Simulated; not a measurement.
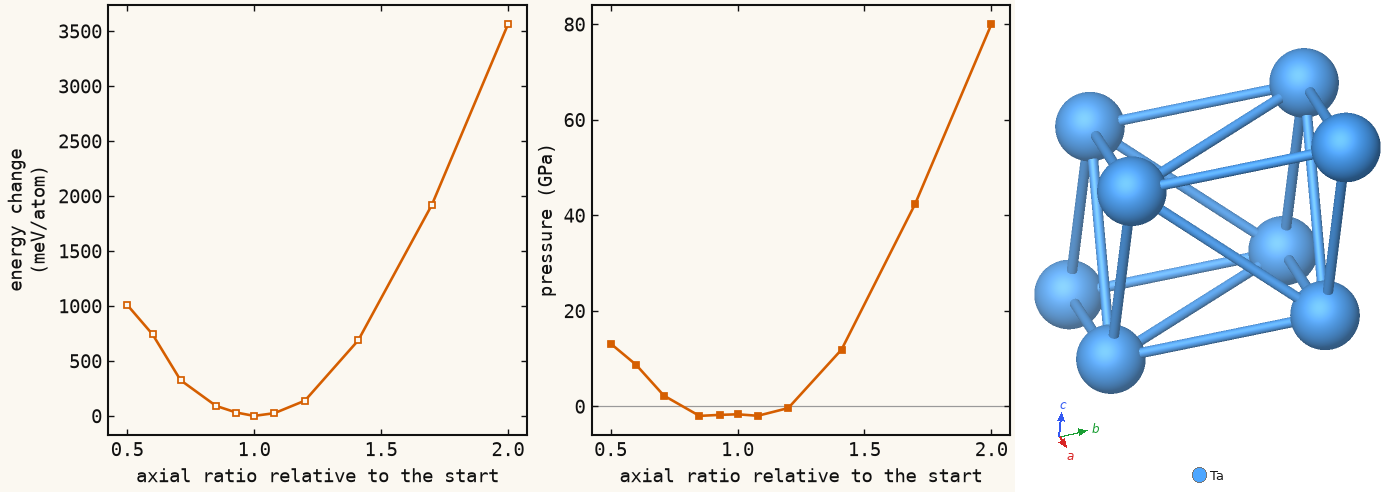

The picture above shows the energy change and pressure against relative axial ratio for Ta, space group Fm-3m (No. 225). The cell is drawn beside the plot.

The given structure:
```
CELL_PARAMETERS angstrom
0.00000 2.11000 2.11000
2.11000 0.00000 2.11000
2.11000 2.11000 0.00000
ATOMIC_POSITIONS crystal
Ta 0.00000 0.00000 0.00000
```

Calculation: deformation of a crystal at fixed volume, lengths along the axis scaled against those across it, fractional coordinates fixed, by plane-wave density functional theory with PAW datasets, free energies less that of the undisturbed cell, pressure positive in compression; scalar-relativistic. Level: r2SCAN, no spin polarisation.

- wave cutoff: 500 eV
- k mesh: 22×22×22
- occupations: Gaussian
- smearing width: 0.15 eV
- k shift: (0, 0, 0) (mesh steps)
- start: as given
- path: trigonal
- axis direction: (0.5774, 0.5774, 0.5774) (Cartesian unit vector)

Q: Where does the curve of the energy change have its lowest point?

A: The lowest computed point is at relative axial ratio 1.00 (0 meV/atom).

Q: How does the pressure vary with relative axial ratio?

A: It goes from 13.2 GPa at relative axial ratio 0.50 to 80.0 GPa at 2.00, not monotonically, with a low of −2.0 GPa at 0.85, and changes sign near 0.78 and 1.21.

Limits of the calculation: atoms far too close at some points of the scan; reference crystal is not relaxed.

The computed values:

```tsv
axial ratio relative to the start	energy change (meV/atom)	pressure (GPa)
0.50	1009	13.2
0.60	741	8.7
0.71	325	2.2
0.85	91	-2.0
0.93	31	-1.8
1.00	0	-1.7
1.08	25	-2.0
1.20	138	-0.4
1.41	687	11.9
1.70	1918	42.4
2.00	3560	80.0
```

Timing: 11 of the runs behind this (r2SCAN single point) took 16 to 70 s of wall time each (median 47 s), on one thread of Intel Xeon at 2.5 GHz (Skylake/Cascade Lake). Launch command: `dft run input.yaml --threads 1 --pin off --max-ram 2560MiB --backend cpu --events-out ev --progress --plain --runs-dir out`. The hosts were shared, so the times are rough. The program was a development build.
